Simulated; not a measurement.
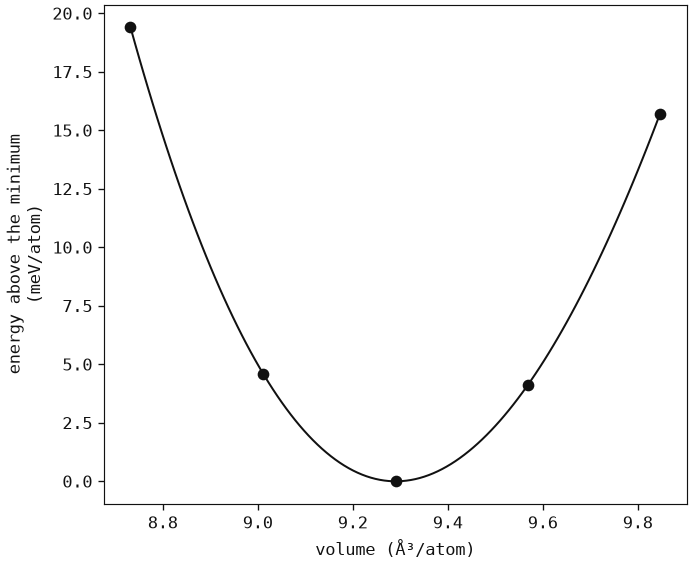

The plot gives the computed energy above the minimum against volume.

Calculation: third-order Birch-Murnaghan fit to density functional energies at scaled volumes of the given relaxed cell, shape and atoms relaxed at each volume (as far as symmetry leaves them free); energies count from the fitted minimum; plane waves with PAW datasets, Γ-centred k mesh. Level: r2SCAN, no spin polarisation.

Question: For which of these solids was it computed?
A. MgO, Fm-3m (No. 225)
B. SnSe₂, P-3m1 (No. 164)
C. In₃GaN₄, P3m1 (No. 156)

Answer: A, MgO: energy above the minimum from 0.0 meV/atom to 19.4 meV/atom, V0 9.291 Å³/atom, B0 167 GPa. The others give: In₃GaN₄, energy above the minimum from 0.0 meV/atom to 27.1 meV/atom, V0 14.54 Å³/atom, B0 149 GPa; SnSe₂, energy above the minimum from 0.0 meV/atom to 5.6 meV/atom, V0 27.8 Å³/atom, B0 12.7 GPa.

For In₃GaN₄, limits of the calculation: a crossing between the sampled k points may be missed.

For SnSe₂, limits of the calculation: pressure derivative unusual.

Timing: 15 of the runs behind this (inputs of 2 to 8 atoms) needed 2.1 s to 3.4 min of wall time each (median 82 s), on 1 to 2 threads of Arm Neoverse V1 or Arm Neoverse V2. The hosts were shared, so the times are rough. The program was a development build.
